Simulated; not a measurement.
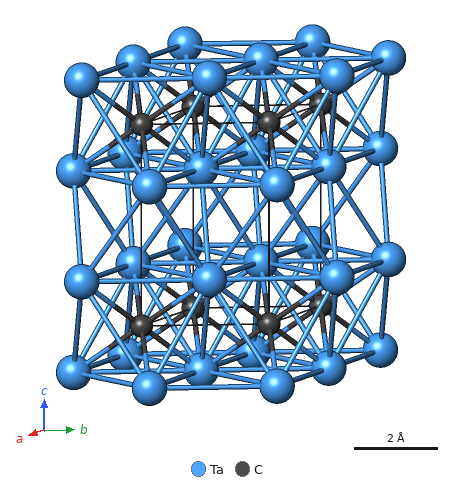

Crystal structure, ball-and-stick style, seen slightly off an axis. Lines trace the edges of the simulation cell. Bonded neighbours in the next cells are drawn too.

The calculation's input:
```yaml
crystal:
  lattice:
    - [3.1216111275, 0.0, 0.0]
    - [-1.5608055637, 2.7033945371, 0.0]
    - [0.0, 0.0, 4.9616082008]
  atoms:
    - { symbol: Ta, position: [0.3333333333, 0.6666666667, 0.2528875965] }
    - { symbol: Ta, position: [0.6666666667, 0.3333333333, 0.7471124035] }
    - { symbol: C, position: [0.0, 0.0, 0.0] }
basis:
  ecutwfc: 420
kpoints:
  mp_grid: { grid: [15, 15, 8] }
  band_path:
    path:
      - [[0.0, 0.0, 0.0], [0.5, 0.0, 0.0], [0.33333333, 0.33333333, 0.0], [0.0, 0.0, 0.0], [0.0, 0.0, 0.5], [0.5, 0.0, 0.5], [0.33333333, 0.33333333, 0.5], [0.0, 0.0, 0.5]]
      - [[0.5, 0.0, 0.5], [0.5, 0.0, 0.0]]
      - [[0.33333333, 0.33333333, 0.5], [0.33333333, 0.33333333, 0.0]]
    npoints: 14
hamiltonian:
  xc: pbe
scf:
  occupations: { method: gaussian, width: 0.1 }
output:
  forces: true
  stress: true
  eigenvalues: true
  populations: true
  dos: { projected: true, de: 0.02, nscf_kmesh: { grid: [23, 23, 12] } }
  bader: true
```

The calculation used an electronic-structure code, DFT PBE, scalar-relativistic, plane waves, PAW, with an energy cutoff of 420 eV, a 15×15×8 k-point grid, Gaussian smearing of 0.1 eV, no spin polarisation.

**What does a Bader analysis give?**

Ta +0.96 e; C -1.92 e.

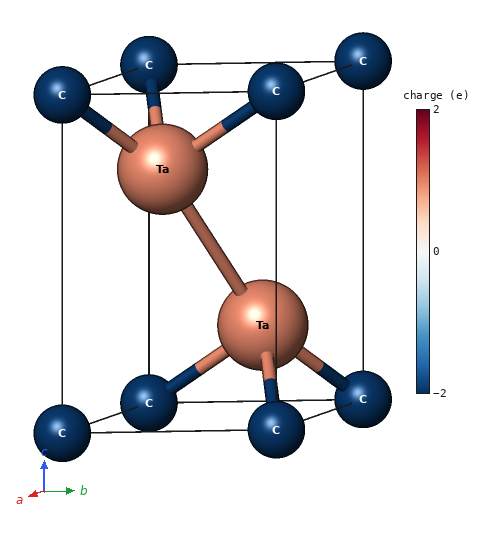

The atoms coloured by those charges.

The structure was taken from a measured structure from the Crystallography Open Database. Earlier steps of the study may have refined or changed the cell and positions. An electronic-structure calculation with the program was run on it.

Cost: a run of the PBE single point behind this (3 atoms in its input) took 68 s (wall time) on one thread of Arm Neoverse V1, with a peak memory of 0.65 GiB. Command: `dft run input.yaml --threads 1 --pin off --max-ram 2560MiB --backend cpu --events-out ev --progress --plain --runs-dir out`. The host was shared with other jobs. The program was a development build.
